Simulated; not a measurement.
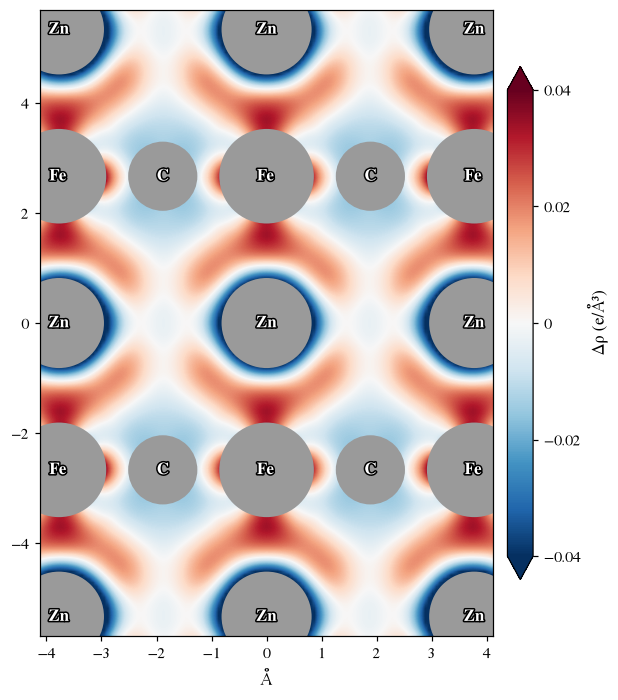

Figure 1: ZnFe3C. Density of the crystal less the densities of its Zn sublattice and of the rest (Fe and C), each computed alone with the atoms in place (the rest with spin, the Zn sublattice without): a map on the (011̄) plane of the conventional cell, with grey discs over the atomic cores. Cores are masked to 0.8 Å (Zn), 0.9 Å (Fe) and 0.6 Å (C).

Space group Pm-3m; spin-polarised. Net moment 4.1 μB in the 5-atom cell of the calculation; other magnetic orders weren't tried. The cell comes from a database of computed structures, not from a measurement.

Level of theory: DFT PBE, scalar-relativistic, plane waves, PAW.

In a PAW calculation such maps are meaningful between the atoms, not at the nuclei.

Question: What does the difference density show?

Answer: Over the whole cell, outside the masked cores, the largest gain, 0.03 e/Å³, lies 1.1 Å from an iron nucleus and 1.6 Å from a zinc one, and the largest loss lies at the edge of the masked core of Zn. About 0.4 e is rearranged for each Zn atom.

Question: How much energy binds the Zn sublattice to the rest, with both frozen?

Answer: E(crystal) − E(Zn sublattice) − E(rest) is −3.2 eV for each Zn atom (negative: bound). The references are the frozen sublattices, not the elements, so this isn't a formation energy. A moment in a sublattice run without spin would make it less negative.

Run times: 3 timed runs behind this needed 3.3 to 83 s of wall time each, on 2 threads of Arm Neoverse N1. Launch command: `dft run input.yaml --threads 2 --pin off --max-ram 4096MiB --backend cpu --events-out ev --progress --plain --runs-dir out`. The hosts were shared with other jobs. The program was a development build.
